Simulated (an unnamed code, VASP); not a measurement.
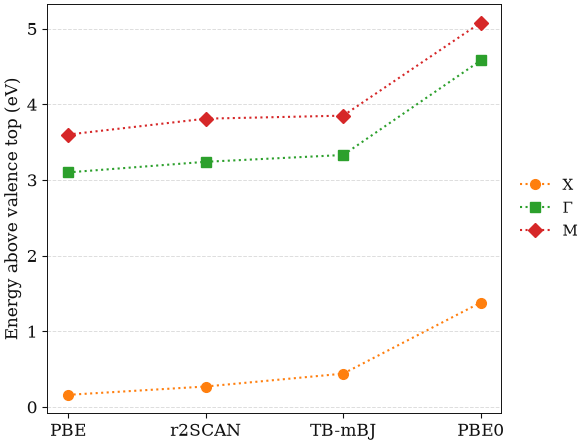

Lowest conduction level at each named k point, counted from the valence-band top at X, by several methods on one cell of SrB$_{6}$, space group Pm-3m, 7 atoms in the cell; cubic a = 4.190 Å. All runs are without spin-orbit coupling and carry no moments.

```
method  program  X (eV)  Γ (eV)  M (eV)
   PBE     VASP    0.16    3.10    3.60
r2SCAN  unnamed    0.27    3.24    3.81
TB-mBJ     VASP    0.44    3.33    3.85
  PBE0     VASP    1.38    4.58    5.08
```

Q: What does HSE06 give? It was run as: HSE06, unnamed-code PAW, 4×4×4 k mesh, 420 eV cutoff, Fermi-Dirac smearing of 0.05 eV (unnamed code).

A: HSE06 screens off the long-range part of PBE0's exact exchange, so it lies between PBE and PBE0, here 0.69 eV under PBE0 at X. HSE06 gives 0.69 eV at X, 3.85 eV at Γ and 4.34 eV at M, which is +0.53 eV from PBE at X.

Q: How do the methods rank at X?

A: From low to high: PBE 0.16, r2SCAN 0.27, TB-mBJ 0.44, HSE06 0.69, PBE0 1.38 eV.

Q: Do the methods agree on which of these conduction levels is lowest?

A: Yes: all put it at X.

Settings. PBE: VASP PAW PBE potentials, release 64 (Sr_sv, B), 6×6×6 k mesh, 520 eV cutoff, Gaussian smearing of 0.02 eV (VASP 6.6.1). r2SCAN: unnamed-code PAW, 6×6×6 k mesh, 500 eV cutoff, Fermi-Dirac smearing of 0.05 eV (unnamed code). TB-mBJ: VASP PAW PBE potentials, release 64 (Sr_sv, B), 6×6×6 k mesh, 520 eV cutoff, Gaussian smearing of 0.02 eV (VASP 6.6.1). PBE0: VASP PAW PBE potentials, release 64 (Sr_sv, B), 4×4×4 k mesh, 520 eV cutoff, Gaussian smearing of 0.02 eV (VASP 6.6.1).

These are five of the 8 methods that were run on this cell. The runs come from different programs and meshes, which adds differences of its own. r2SCAN, TB-mBJ, HSE06 and PBE0: the PAW data sets were made with another functional. LDA, GGA and most meta-GGA functionals understate gaps. HSE06 and PBE0: the k mesh is thin for exact exchange. TB-mBJ: this is a model potential built to give gaps, with no total energy.

Wall times: r2SCAN band structure in the unnamed code, 2.9 s on 4 threads; HSE06 band structure in the unnamed code, 43 s on one NVIDIA H100 GPU, with 2 threads. They ran on 2 to 4 threads or MPI ranks of various AMD EPYC and Intel Xeon processors, plus one NVIDIA H100 GPU for one of the runs. The times give a sense of scale, and aren't a controlled comparison. The hosts were shared, and the unnamed code was a development build.
